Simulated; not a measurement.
**Single-point calculation of MoS2**

The run: single-point calculation of MoS2 (R3m, 3 atoms in the cell). Method and program: DFT, PBEsol, plane waves, PAW, no spin polarisation.

The structure derives from an entry of the Crystallography Open Database. The geometry comes from this level: r2scan-rvv10. Figures and captions count atoms from 1; the log counts them from 0 in places.

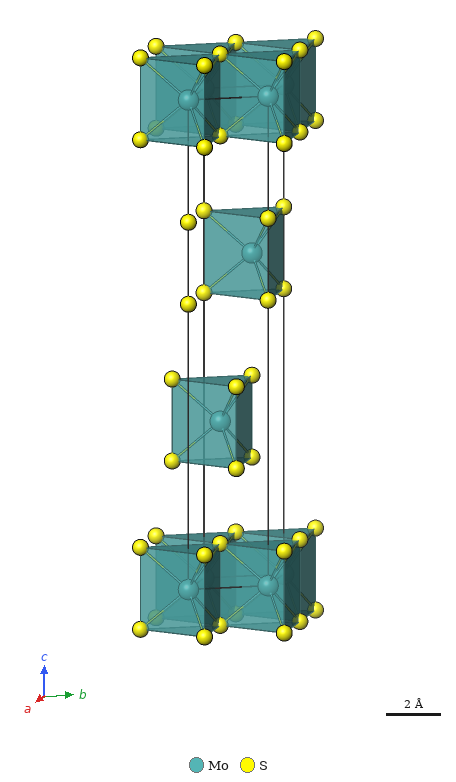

**Figure 1.** The input geometry (polyhedral view of the cell 3 times as large as that of the calculation, set on its symmetry axes, seen slightly off an axis; polyhedra are completed across the faces of the cell).

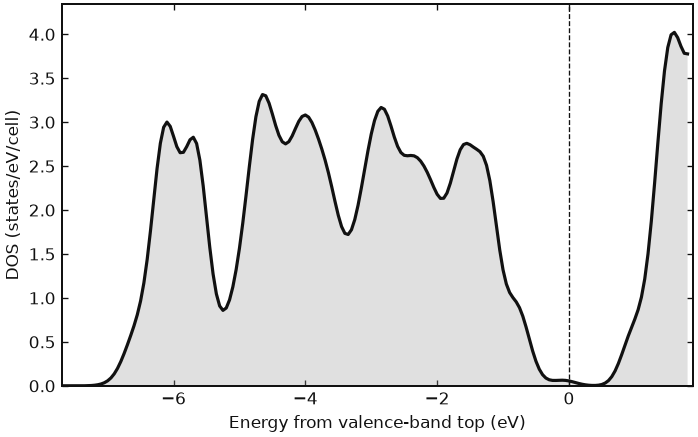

**Figure 2.** Density of states (the curve is built from the levels of the k mesh with Gaussians 0.4 eV wide, which also blur the band edges), with energies from the valence-band top. There is a gap of 0.91 eV on the k-point mesh. The curves stop near 1.8 eV above the Fermi level, where the computed bands end. Small ripples come from the finite k-point mesh.

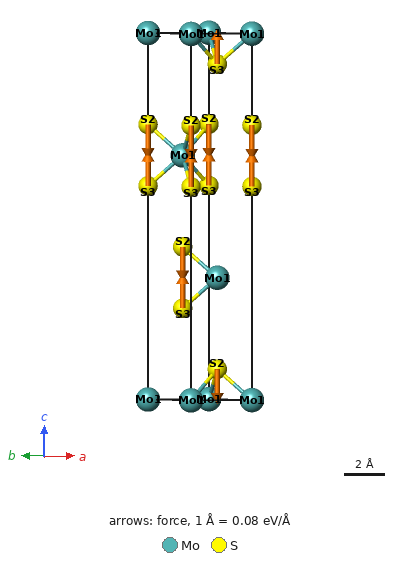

**Figure 3.** Forces on the atoms as orange arrows (ball-and-stick view of the cell 3 times as large as that of the calculation, set on its symmetry axes, seen at an oblique angle; atoms are numbered from 1 in the order of the input); the smallest are left out. The largest act on S2, S3 (0.14 eV/Å). The geometry is not a stationary point of this energy.

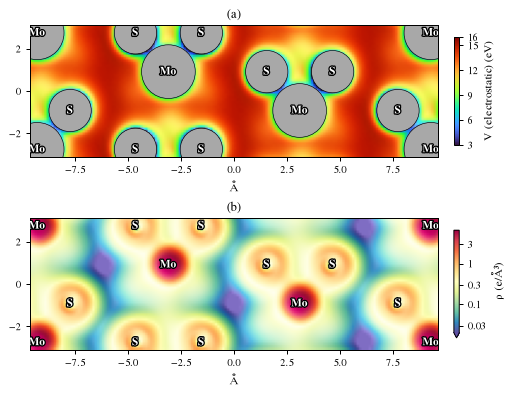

**Figure 4.** (a) electrostatic potential energy of an electron; (b) valence electron density on the (110) plane of the conventional cell. Grey discs, where drawn, cover atomic cores. The section cuts through Mo and S sites. Mo–S (2.40 Å): ρ is about 0.61 e/Å³ halfway. Away from the nuclei the density in this plane falls to 0.01 e/Å³ at its lowest. Outside the cores the potential energy rises away from the atoms and is highest about 2.3 Å from the nearest atoms; outside the discs it spans about 12 eV, and its zero is arbitrary. The plotted fields are those of the smooth pseudo-waves, so they aren't physical inside the PAW spheres.

These pictures come from the run below.

**Input**
```yaml
crystal:
  lattice:
    - [1.5875903435, 0.9165957122, 6.193928007]
    - [-1.5875903435, 0.9165957122, 6.193928007]
    - [0.0, -1.8331914244, 6.193928007]
  atoms:
    - { symbol: Mo, position: [9.65174e-05, 9.65174e-05, 9.65174e-05] }
    - { symbol: S, position: [0.2497906771, 0.2497906771, 0.2497906771] }
    - { symbol: S, position: [0.4171128055, 0.4171128055, 0.4171128055] }
kpoints:
  mp_grid: { grid: [6, 6, 6] }
hamiltonian:
  xc: pbesol
scf:
  occupations: { method: fixed }
  n_extra_bands: 4
output:
  forces: true
  stress: true
  eigenvalues: true
  write_density: true
  write_potential: true
  elf: true
  volumetric_format: npy
```

Launch command:
```bash
dft run input.yaml --threads 4 --pin off --max-ram 3686MiB --backend cpu --events-out ev --progress --plain --runs-dir out
```

**What the program printed**
```
basis.fft_grid_basis auto: the FFT boxes are laid along the combinations [[1, -1, 0], [0, 1, 0], [0, -1, 1]] of the cell's own vectors, 3.175, 6.460 and 3.175 Å long. The dense box has 24×45×24 points. Along the cell's own vectors, as sized, it would have 45×45×45, 3.52 times as many. Of the 6 symmetry operations that the crystal satisfies within crystal.symmetry.tolerance (time reversal apart; of a slab, those that keep its plane) the dense box along the cell's own vectors carries 6, and the one as laid loses 4 of those. basis.fft_grid_basis: typed keeps the cell's own vectors: state it where this run's energies or levels are differenced outside the engine with another run's, or held beside a run that keeps those vectors. Those combinations have planes normal to reciprocal vector 3, as the cell's own vectors have. Each planar average written beside output.write_density, output.write_potential has a row for each plane of the box: 24. The volumetric files lie along those combinations, not along the cell's own vectors: a cube or XSF file states them, and fields.json those of NumPy files.
scf.n_extra_bands = 4 over 13 filled bands (N_el = 26.0): the run solves 17 bands
Engine: dft, aarch64-unknown-linux-gnu
Pseudopotentials: kind: paw
Pseudopotential: Mo, paw, valence charge 14, recommended cutoff 420 eV (normal), Mo.paw
Pseudopotential: S, paw, valence charge 6, recommended cutoff 420 eV (normal), S.paw
Functional definition: PBEsol
  exchange = pbesol_x
  correlation = pbesol_c
Crystal: 3 atoms, lattice volume = 54.080 Å³
Basis set: ecut = 420 eV, 1035 PW (Γ), FFT grids on a1−a2, a2, −a2+a3, exchange–correlation on 48×90×48 points (8 copies of the dense FFT grid, shifted against one another)
Bands: 17, of which v1, the nominal top of the filled ones, is band 13 counted from 1 (12 counted from 0)
Symmetry: 6 space group operations
Space group: R3m (ITA 160), of the structure as read, at distance tolerance 3.8e-5 Å
k-points: 32 of 216 (time reversal used)
Non-local potential: Mo, projectors of the file, l = 0: 3, l = 1: 2, l = 2: 2, l = 3: 1
Non-local potential: S, projectors of the file, l = 0: 2, l = 1: 2, l = 2: 2
PAW form: soft (Blöchl's): semilocal exchange-correlation on the pseudo side does not see the compensation charge
PAW frozen core: Mo, regenerated for the run's functional, and the local potential with it (the file was generated under x = pbe(κ = 0.804, μ = 0.2195149727645171), c = pbe(β = 0.06672455060314922))
PAW frozen core: S, regenerated for the run's functional, and the local potential with it (the file was generated under x = pbe(κ = 0.804, μ = 0.2195149727645171), c = pbe(β = 0.06672455060314922))
PAW one-centre angular grid: Mo, 590 points (default); XC on 64 Gauss nodes
PAW one-centre angular grid: S, 110 points (default); XC on 64 Gauss nodes
Initial density: superposition of atomic densities (neutral atoms: chi_scale 0, normalization atom), corrected by the library's trained network
Initial wavefunctions: pseudopotential atomic-orbital guess
Functional: x = pbesol(κ = 0.804, μ = 0.12345679012345678), c = pbesol(β = 0.046)
SCF iter   1: F=—  HF=-6670.154644 eV  |F-HF|=—  |Δ(HF+E_count)|=         —  Δρ=6.61e-3  dr2=1.71e-2  ethr=1.77e-3  ⟨swp⟩=4.9  Hψ=2562  notcnv=0  defer=59
preconditioner: auto → none  [insulator: Δε(μ)=0.913 eV  Ē_g=8.109 eV  n_scr=16 (ndim 8)  ℏωp=21.4 eV  f_vac=0.018  ε∞_Penn≈8.0]
SCF iter   2: F=—  HF=-6670.160641 eV  |F-HF|=—  |Δ(HF+E_count)|=   6.00e-3  Δρ=5.51e-3  dr2=3.78e-2  ethr=6.58e-5  ⟨swp⟩=2.4  Hψ=1088  notcnv=0  defer=64
SCF iter   3: F=—  HF=-6670.157715 eV  |F-HF|=—  |Δ(HF+E_count)|=   2.93e-3  Δρ=3.46e-3  dr2=1.29e-2  ethr=6.58e-5  ⟨swp⟩=2.2  Hψ=839  notcnv=0  defer=63
SCF iter   4: F=—  HF=-6670.156856 eV  |F-HF|=—  |Δ(HF+E_count)|=   8.58e-4  Δρ=1.47e-3  dr2=1.56e-3  ethr=4.96e-5  ⟨swp⟩=1.7  Hψ=572  notcnv=0  defer=61
SCF iter   5: F=—  HF=-6670.156894 eV  |F-HF|=—  |Δ(HF+E_count)|=   3.77e-5  Δρ=4.08e-4  dr2=1.69e-4  ethr=6.00e-6  ⟨swp⟩=2.1  Hψ=663  notcnv=0  defer=64
SCF iter   6: F=—  HF=-6670.156888 eV  |F-HF|=—  |Δ(HF+E_count)|=   6.22e-6  Δρ=9.37e-5  dr2=3.28e-6  ethr=6.50e-7  ⟨swp⟩=2.1  Hψ=732  notcnv=0  defer=3
SCF iter   7: F=—  HF=-6670.156880 eV  |F-HF|=—  |Δ(HF+E_count)|=   7.45e-6  Δρ=2.80e-5  dr2=1.76e-7  ethr=1.26e-8  ⟨swp⟩=2.1  Hψ=785  notcnv=0
SCF iter   8: F=-6670.156881 eV  HF=-6670.156881 eV  |F-HF|=7.73e-9  |Δ(HF+E_count)|=   2.10e-7  Δρ=4.47e-6  dr2=4.63e-9  ethr=3.85e-10  ⟨swp⟩=10.9  Hψ=4188  notcnv=0
SCF 1 converged in 8 iterations: F = -6670.156881 eV  dr2 = 4.63e-9
  greatest PAW one-centre occupation: 0.999 electrons in one spin orbital (limit 2), on the Mo atom at site 0 (counted from 0), in its partial waves of l = 0
SCF converged after 8 iterations
Free energy (F): -6670.156881 eV
Harris-Foulkes:  -6670.156881 eV  (|F-HF|=7.73e-9)
Internal energy: -6670.156881 eV  (E = F + TS)
E sigma→0 (E₀):  -6670.156881 eV
Fermi energy:    10.698577 eV
--- Per-component energies (eV) ---
  E_band       = -162.025682
  E_kinetic    = 655.171164
  E_local      = -1999.877704  (includes V_loc(G=0)·N_el)
  E_nonlocal   = 201.360649
  E_hartree    = 769.993993
  E_xc         = -375.266212
  E_vxc        = -404.039178  (∫ρ·V_xc dr)
  E_paw        = -4311.824202  (= ΣΔE_a)
  E_vpaw       = -154.628744  (= ΣTr[D̂ρ^β])
  E_aug_tail   = 0.000037  (compensation charges beyond the density's cutoff)
  E_ewald      = -1610.047804
  E_core_change = 0.333198  (= ΣΔE_core)
  E_smearing   = -0.000000  (= −TS)
  E_closure    = -0.000000  (closes the sum)
  Σ components = -6670.156881   (vs F -6670.156881, Δ=0.00e0)
--- Forces (eV/Å), atoms counted from 1 ---
  atom   1  Mo     0.00000000    -0.00000000     0.00164197
  atom   2  S      0.00000000     0.00000000     0.14193384
  atom   3  S      0.00000000    -0.00000000    -0.14360033
  max |Σ_I F_I| component: 2.45e-5 eV/Å
--- Stress (GPa, compression-positive) ---
       -3.146886       0.000000       0.000000
        0.000000      -3.146886      -0.000000
        0.000000      -0.000000      -1.174273
  P = ⅓ Tr σ = -2.4893 GPa (-24.893 kbar)
--- Band table (eV; the first three rows and the last of 32) ---
  k-point 0: bands = ["-50.7615", "-24.9462", "-24.7177", "-24.7177", "-4.2815", "-2.6075", "3.7886", "7.3355", "7.3355", "8.4444", "8.4444", "9.4622", "9.5326", "12.7175", "12.7175", "13.1136", "13.1136"]
  k-point 1: bands = ["-50.7518", "-24.9266", "-24.8168", "-24.7402", "-3.8698", "-2.4771", "4.2399", "6.5683", "7.3422", "7.7562", "7.8815", "9.3795", "9.6026", "12.1427", "12.7291", "12.7683", "13.3034"]
  k-point 2: bands = ["-50.7321", "-25.0104", "-24.8873", "-24.7850", "-2.9012", "-2.1762", "4.4925", "5.7269", "6.0329", "7.0665", "8.6514", "8.6732", "8.9452", "12.1071", "12.2920", "13.7262", "13.9688"]
  k-point 31: bands = ["-50.7615", "-24.9463", "-24.7177", "-24.7177", "-4.0388", "-3.0160", "4.7665", "7.2239", "7.3215", "7.3215", "8.4715", "8.4715", "10.6986", "12.8081", "12.8081", "12.9869", "12.9869"]
```

**File rho_z.tsv**
```
# z_ang	rho[e/angstrom^3]
# format = dft-planar-average/11
# lattice	1.587590344	0.916595712	6.193928007
# lattice	-1.587590344	0.916595712	6.193928007
# lattice	0.000000000	-1.833191424	6.193928007
# sites	3
# site	42	0.000000000	0.000000000	0.001793465
# site	16	0.000000000	0.000000000	4.641556412
# site	16	0.000000000	0.000000000	7.750700064
0.000000	7.181429e-1
0.269146	7.434827e-1
0.538293	7.429175e-1
0.807439	7.134671e-1
1.076586	6.600979e-1
1.345732	5.960858e-1
1.614879	5.361180e-1
1.884025	4.888457e-1
2.153172	4.546079e-1
2.422318	4.280183e-1
2.691465	4.034632e-1
2.960611	3.787429e-1
3.229758	3.533988e-1
3.498904	3.270560e-1
3.768050	3.004860e-1
4.037197	2.764190e-1
4.306343	2.610739e-1
4.575490	2.644536e-1
4.844636	2.953961e-1
5.113783	3.555168e-1
5.382929	4.370500e-1
5.652076	5.255178e-1
5.921222	6.065186e-1
6.190369	6.716651e-1
```

**File v_z.tsv**
```
# z_ang	v_es[eV]	v_tot[eV]
# format = dft-planar-average/11
# xc	pbesol
# density_cutoff_ev	1680
# datasets	Mo=:simpson_from_first_knot:soft:shift=-753884	S=:simpson_from_first_knot:soft:shift=-322627
# lattice	1.587590344	0.916595712	6.193928007
# lattice	-1.587590344	0.916595712	6.193928007
# lattice	0.000000000	-1.833191424	6.193928007
# sites	3
# site	42	0.000000000	0.000000000	0.001793465
# site	16	0.000000000	0.000000000	4.641556412
# site	16	0.000000000	0.000000000	7.750700064
0.000000	2.274289e0	-9.075126e0
0.269146	1.420710e0	-1.029103e1
0.538293	8.802244e-1	-1.114466e1
0.807439	6.585426e-1	-1.162344e1
1.076586	6.729902e-1	-1.177822e1
1.345732	8.749528e-1	-1.162692e1
1.614879	1.275570e0	-1.116901e1
1.884025	1.870237e0	-1.043922e1
2.153172	2.597805e0	-9.513028e0
2.422318	3.418227e0	-8.439302e0
2.691465	4.362981e0	-7.202391e0
2.960611	5.452836e0	-5.780121e0
3.229758	6.599149e0	-4.246452e0
3.498904	7.669117e0	-2.755606e0
3.768050	8.592278e0	-1.434236e0
4.037197	9.325761e0	-3.710044e-1
4.306343	9.743951e0	2.797910e-1
4.575490	9.673556e0	3.194134e-1
4.844636	9.070379e0	-3.138812e-1
5.113783	8.070004e0	-1.477773e0
5.382929	6.876604e0	-2.937078e0
5.652076	5.640494e0	-4.510792e0
5.921222	4.449853e0	-6.088536e0
6.190369	3.319141e0	-7.629533e0
```

**Key numbers**

- outcome: converged
- space group (tolerance 0.01 Å): R3m (160)
- electrons treated: 26
- free energy: −6670.1569 eV
- Fermi energy: 10.699 eV
- gap on the k-point mesh: 0.91 eV
- pressure: −2.49 GPa
- largest force (length of the vector): 0.144 eV/Å
- hardware: 4 threads of Arm Neoverse N1, 98 GiB of memory available, shared host
- wall time: 2.4 s (CPU time 7.6 s)
- peak memory: 0.4 GiB
